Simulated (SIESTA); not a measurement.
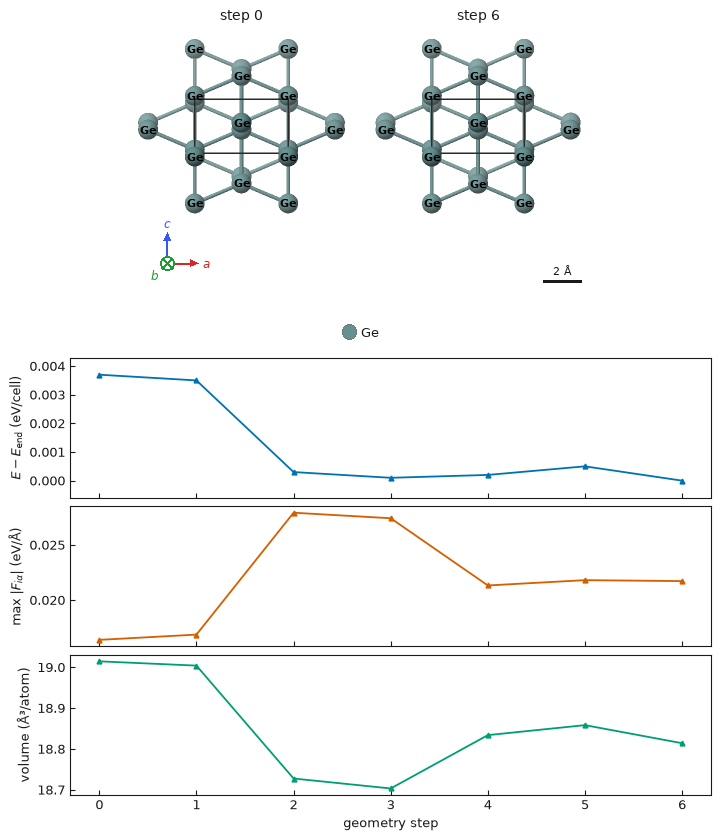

First and last geometry of a relaxation of a crystal of Ge (set up in Imma), with the history of the run. The picture is a ball-and-stick view of the conventional cell (2 times the calculation's cell), seen along the b axis. Lengths and directions refer to the drawn axes.

The run lets cell and atoms move.

These are results of SIESTA, Kohn-Sham DFT of a periodic cell, PBEsol, PseudoDojo 0.4 standard, converted to PSML, not measurements.

Input file:
```
SystemName                      Ge
SystemLabel                     Ge
NumberOfSpecies                 1
NumberOfAtoms                   2
%block ChemicalSpeciesLabel
  1  32 Ge
%endblock ChemicalSpeciesLabel

LatticeConstant                 1.0 Ang
%block LatticeVectors
    -2.4958980000     2.6508630000     1.4369470000
     2.4958980000    -2.6508630000     1.4369470000
     2.4958980000     2.6508630000    -1.4369470000
%endblock LatticeVectors
AtomicCoordinatesFormat         Fractional
%block AtomicCoordinatesAndAtomicSpecies
     0.3140570000     0.0640570000     0.2500000000  1  Ge
     0.6859430000     0.9359430000     0.7500000000  1  Ge
%endblock AtomicCoordinatesAndAtomicSpecies

%block kgrid.MonkhorstPack
    8   0   0  0.0
    0   8   0  0.0
    0   0   8  0.0
%endblock kgrid.MonkhorstPack
XC.Functional                   GGA
XC.Authors                      PBEsol
PAO.BasisSize                   DZP
PAO.EnergyShift                 0.003 Ry
Mesh.Cutoff                     1200 Ry
OccupationFunction              FD
ElectronicTemperature           0.05 eV
MaxSCFIterations                120
SCF.MustConverge                false
SCF.Mixer.Method                Pulay
SCF.Mixer.Weight                0.25
SCF.Mixer.History               8
SCF.DM.Tolerance                5.0e-05
SCF.H.Tolerance                 1.0e-03 eV
WriteForces                     true
Charge.Mulliken                 end
MD.TypeOfRun                    Broyden
MD.Steps                        40
MD.MaxForceTol                  0.01 eV/Ang
MD.MaxDispl                     0.1 Ang
WriteCoorStep                   true
AtomCoorFormatOut               Fractional
MD.VariableCell                 true
MD.MaxStressTol                 0.05 GPa
%block PAO.Basis
  Ge 4
  n=4 0 2
    5.960 0.000
  n=4 1 2
    8.130 0.000
  n=3 2 2
    3.189 0.000
  n=4 2 1
    8.130
%endblock PAO.Basis
```

Run as
```bash
siesta Ge.fdf > Ge.out 2>&1
```

Did the run converge, and what did it change?

The run was cut off at its time limit before it had confirmed the relaxation, so the last structure need not be the relaxed one. The largest moves relative to the cell, 0.006 Å, are those of Ge atoms. The volume changes by −1.1 %, with a 4.992 → 4.945 Å (−0.9 %), b 5.302 → 5.278 Å (−0.4 %), c 2.874 → 2.883 Å (+0.3 %). Among the contacts that change: Ge–Ge 2.715 → 2.694 Å, Ge–Ge 2.676 → 2.662 Å, Ge–Ge 2.874 → 2.883 Å. Within 0.06 Å the space group is Imma at the start and Imma at the end; at a tighter tolerance small leftover displacements or strains of the cell lower it. After 6 geometry steps the energy has fallen by 3.7 meV per cell of the calculation. Largest force component: 0.016 eV/Å at the start, 0.022 eV/Å at the end. Pressure: −0.94 GPa at the start and −0.42 GPa at the end.

| step | E − E(0), meV/atom | largest force component, eV/Å | pressure, GPa | volume, Å³/atom |
| --- | --- | --- | --- | --- |
| 0 | 0.00 | 0.0164 | -0.94 | 19.014 |
| 1 | -0.10 | 0.0169 | -0.91 | 19.004 |
| 2 | -1.70 | 0.0279 | -0.05 | 18.728 |
| 3 | -1.80 | 0.0274 | 0.05 | 18.703 |
| 4 | -1.75 | 0.0213 | -0.49 | 18.834 |
| 5 | -1.60 | 0.0218 | -0.57 | 18.858 |
| 6 | -1.85 | 0.0217 | -0.42 | 18.814 |

The PBEsol cell relaxation behind this (2 atoms in its input) was stopped at its time limit after 27 min of wall time on one thread of AMD EPYC 7R13 (Zen 3). The host was shared with other jobs, which can slow a run.
